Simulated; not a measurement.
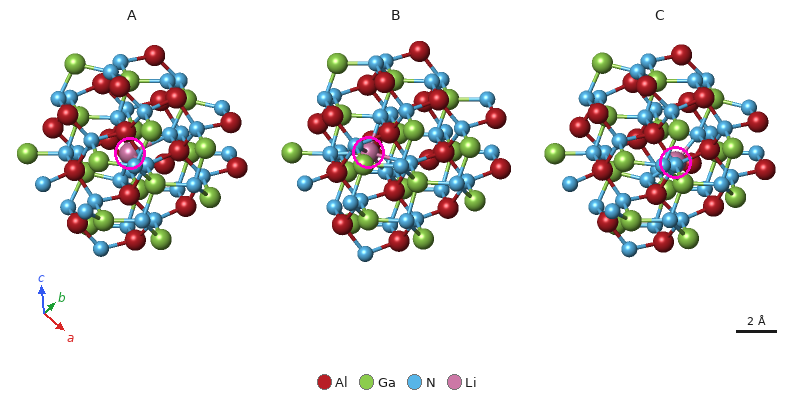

3 geometries from a converged minimum-energy path of a defect cell of composition LiAl4Ga4N8 (17 atoms in the cell), shuffled. A ball-and-stick model of the atoms within 5.8 Å of the middle of the path, seen slightly off an axis. The moving atom is ringed, with any periodic copies. Bonds to atoms that aren't drawn are left out.

Theory: DFT PBE, scalar-relativistic, plane waves, PAW. Set-up: plane-wave cutoff 420 eV; k-point mesh 2 × 2 × 2; Gaussian smearing 0.02 eV; 3 movable images; climbing image.

Which frame is the top of the path?

A. In order along the path, whose images run from 0 to 4: B (image 0, 0.00 eV), A (image 2, +0.99 eV), C (image 3, +0.85 eV). The Li atom travels furthest, 3.16 Å from end to end, along [1 1 0], on a path that bends up to 0.43 Å away from the straight line. At the highest image its nearest neighbour (N) is 1.82 Å away, against 1.91 Å at the start, and the surrounding atoms stand up to 0.45 Å off the mean of their end positions.

Limits of the set-up: the cell has an odd number of electrons but was run without spin polarisation; the k-point mesh may be coarse for a cell with partly filled bands; the periodic images lie only 6.0 Å apart, so the values are limited by the cell's size.

The run took 68 s on 4 threads of AMD EPYC 9B14 (Zen 4), on a shared host, peak memory 0.84 GiB.
